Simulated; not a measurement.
System: CaNi₂P₂, space group I4/mmm (No. 139).

Starting cell:
```
CELL_PARAMETERS angstrom
-1.94466 1.94466 4.65563
1.94466 -1.94466 4.65563
1.94466 1.94466 -4.65563
ATOMIC_POSITIONS crystal
Ni 0.25000 0.75000 0.50000
Ni 0.75000 0.25000 0.50000
Ca 0.00000 0.00000 0.00000
P 0.37561 0.37561 0.00000
P 0.62439 0.62439 0.00000
```

Computed with an electronic-structure code: plane-wave DFT, collinear spins; energies at scaled volumes of the given cell, shape and fractions fixed, counted from the fit's minimum, third-order Birch-Murnaghan fit. Level: PBE, collinear spin.

- k mesh: 10×10×10
- occupations: Fermi–Dirac
- smearing width: 0.05 eV
- potentials: built-in PAW
- wave cutoff: 420 eV
- density cutoff: 1680 eV

Predict the energy and pressure against volume. The volume takes the values 13.24, 13.52, 13.80, 14.09, 14.37, 14.65, 14.93 Å³/atom.

A third-order Birch–Murnaghan fit gives V0 = 14.39 Å³/atom, B0 = 125 GPa and B′ = 4.7. The energy is 42.29 meV/atom at volume 13.24 Å³/atom and 7.26 meV/atom at 14.93 Å³/atom; the lowest computed point is at volume 14.37 Å³/atom (0.02 meV/atom), in a single well. The pressure falls from 12.70 GPa at volume 13.24 Å³/atom to −4.19 GPa at 14.93 Å³/atom, and changes sign near 14.40 Å³/atom.

| volume (Å³/atom) | energy (meV/atom) | pressure (GPa) |
| --- | --- | --- |
| 13.24 | 42.29 | 12.70 |
| 13.52 | 23.23 | 9.05 |
| 13.80 | 10.24 | 5.78 |
| 14.09 | 2.70 | 2.86 |
| 14.37 | 0.02 | 0.24 |
| 14.65 | 1.70 | −2.10 |
| 14.93 | 7.26 | −4.19 |

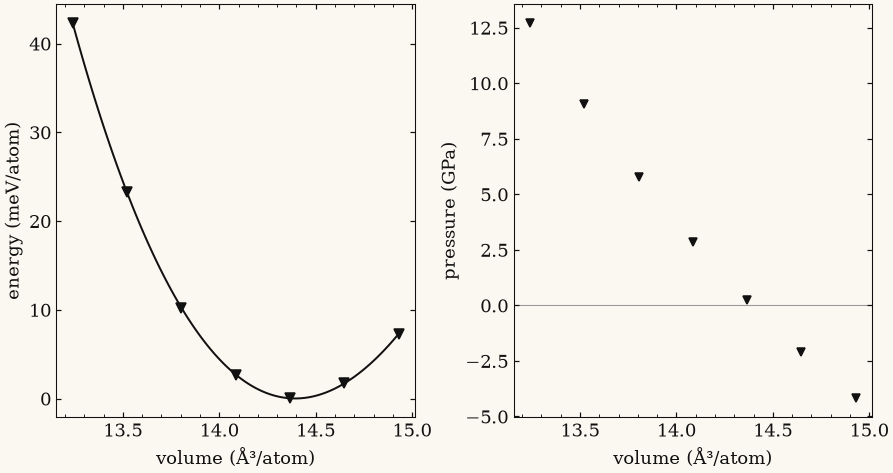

Caveats: the atomic fractions, and in a volume scan the shape, are frozen while scaling, which makes layered, chain and framework solids too stiff.

The PBE equation of state behind this (5 atoms in its input) needed 3.4 min (wall time) on 2 threads of Intel Xeon Platinum 8259CL (Skylake/Cascade Lake). The host was shared with other jobs. The program was a development build.
